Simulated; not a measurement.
System: KNbO₃, space group Pm-3m (No. 221).

Structure:
```yaml
crystal:
  lattice:
    - [4.02918, 0.00000, 0.00000]
    - [0.00000, 4.02918, 0.00000]
    - [0.00000, 0.00000, 4.02918]
  atoms:
    - { symbol: K, position: [0.00000, 0.00000, 0.00000] }
    - { symbol: Nb, position: [0.50000, 0.50000, 0.50000] }
    - { symbol: O, position: [0.00000, 0.50000, 0.50000] }
    - { symbol: O, position: [0.50000, 0.00000, 0.50000] }
    - { symbol: O, position: [0.50000, 0.50000, 0.00000] }
```

Computed with an electronic-structure code: all atoms of one element of a crystal moved along a line, all else fixed, by plane-wave density functional theory with PAW datasets, free energies less that of the undisturbed cell; scalar-relativistic. Level: PBE, no spin polarisation.

- wave cutoff: 420 eV
- k mesh: 8×8×8
- occupations: Gaussian
- smearing width: 0.05 eV
- k shift: (0, 0, 0) (mesh steps)
- start: as given
- moved element: K
- direction: (0.5774, 0.5774, 0.5774) (Cartesian unit vector)

Describe the result: the energy change and force along the direction (sum over moved atoms) against displacement. The displacement takes the values −0.100, −0.050, 0.000, 0.025, 0.075 Å.

The energy rises on both sides of the starting structure, which is therefore the lowest of these points. The energy change is 0.0182 eV/cell at displacement −0.100 Å and 0.0102 eV/cell at 0.075 Å; the lowest computed point is at displacement 0.000 Å (0.0000 eV/cell), and no other minimum shows. The force along the direction (sum over moved atoms) falls from 0.3675 eV/Å at displacement −0.100 Å to −0.2735 eV/Å at 0.075 Å, and changes sign near 0.000 Å.

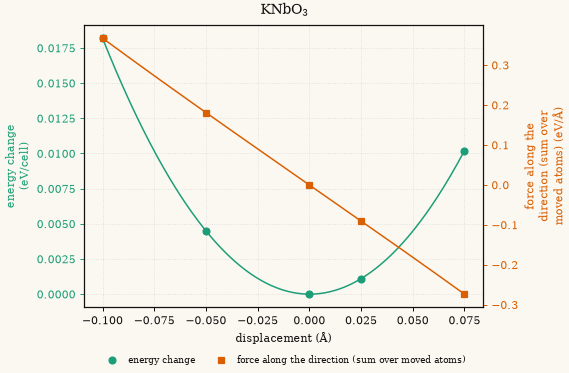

Limits of the calculation: reference crystal is not relaxed.

Cost: 5 of the runs behind this (PBE single point; inputs of 5 atoms) took 6.2 to 19 s of wall time each (median 19 s), on one thread (processor not recorded). The program was a development build.
